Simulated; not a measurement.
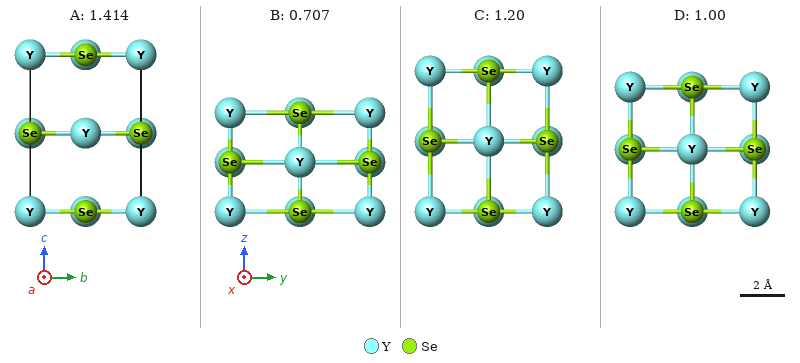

Crystalline YSe (Fm-3m): the ratio of the cell's length along z to its lengths across, counted as 1 for the reference, is changed at fixed volume (a tetragonal or Bain path), with the atoms kept at their fractional coordinates. x, y and z are the Cartesian axes of the input. The picture is a ball-and-stick view of the conventional cell (4 times the calculation's cell), seen along the a axis. Lengths and directions refer to the drawn axes.

All numbers below come from DFT PBE, scalar-relativistic, plane waves, PAW. Set-up: plane-wave cutoff 420 eV; k-point mesh 16 × 16 × 16; occupations gaussian; smearing width 0.15 eV; no spin polarisation. Energies (free energies at the smearing named) are counted from the cell as listed in its source, which wasn't relaxed.

> Order these geometries by energy, lowest first.

Lowest first: D (the relative ratio 1.00, 0 meV/atom), C (the relative ratio 1.20, 233 meV/atom), A (the relative ratio 1.414, 771 meV/atom), B (the relative ratio 0.707, 1744 meV/atom). Over the whole scan: the lowest computed point lies at the relative ratio 1.00 (0 meV/atom). The unrelaxed reference is under a pressure of 0.8 GPa. The distortion takes the space group from Fm-3m to I4/mmm. At the relative ratio 1.414 the cell of the drawing goes a 5.750 → 5.123 Å, b 5.750 → 5.123 Å, c 5.750 → 7.244 Å.

Time and hardware: 5 of the runs behind this (PBE single point; inputs of 2 atoms) took 5.4 to 14 s of wall time each (median 11 s), on one thread (processor not recorded). The program was a development build.
